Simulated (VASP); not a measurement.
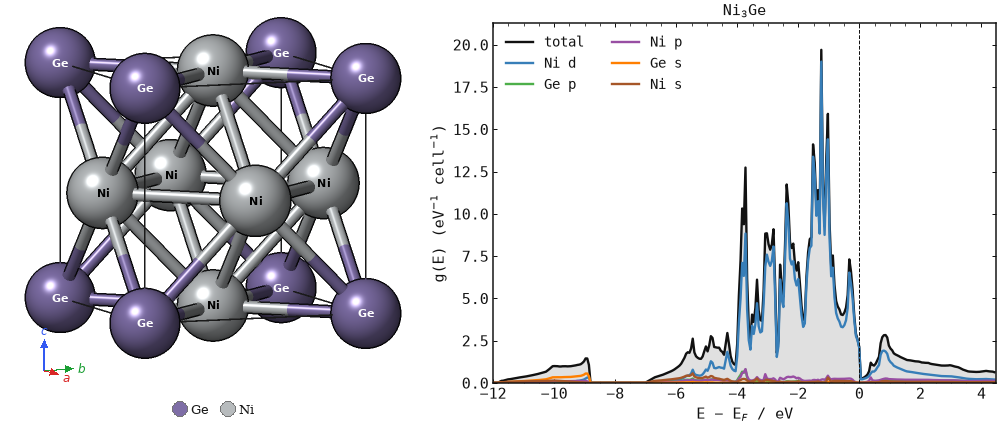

Density of states of Ni$_{3}$Ge, space group Pm-3m (No. 221), 4 atoms in the cell (cubic a = 3.530 Å), beside the structure. Computed with VASP 6.6.1: PBEsol with D3 dispersion, Ni d U = 5 eV, VASP PAW PBE potentials, release 64 (Ge_h, Ni), collinear spin, zero start, no spin-orbit coupling, 8×8×8 k mesh in the self-consistent step, 900 eV cutoff, Methfessel-Paxton smearing of 0.1 eV. Energies are counted from the Fermi level. The partial curves are projected inside the PAW spheres; the rest of the total lies in parts that aren't drawn and between the spheres.

It is a metal. The density of states is about 1.6 per eV and cell at the Fermi level (mean within 0.1 eV) and changes fast nearby: within 0.3 eV it runs from 0.25 to 6.9 per eV and cell. The tallest peak in the window is at −1.2 eV; by projected weight it is Ni d almost alone (inside the spheres).

The density of states was taken on a 12×12×12 mesh with the tetrahedron method. The PAW data sets were made with another functional. The cell comes from a database of computed structures, and whether it is the stable form of this composition wasn't checked.

The VASP run behind this (4 atoms in its input) took 3.5 min (wall time) on one MPI rank of Intel Xeon Platinum 8559C (Emerald Rapids). Launch command: `mpirun -np 1 vasp_std > vasp.out`. The host was shared with other jobs.
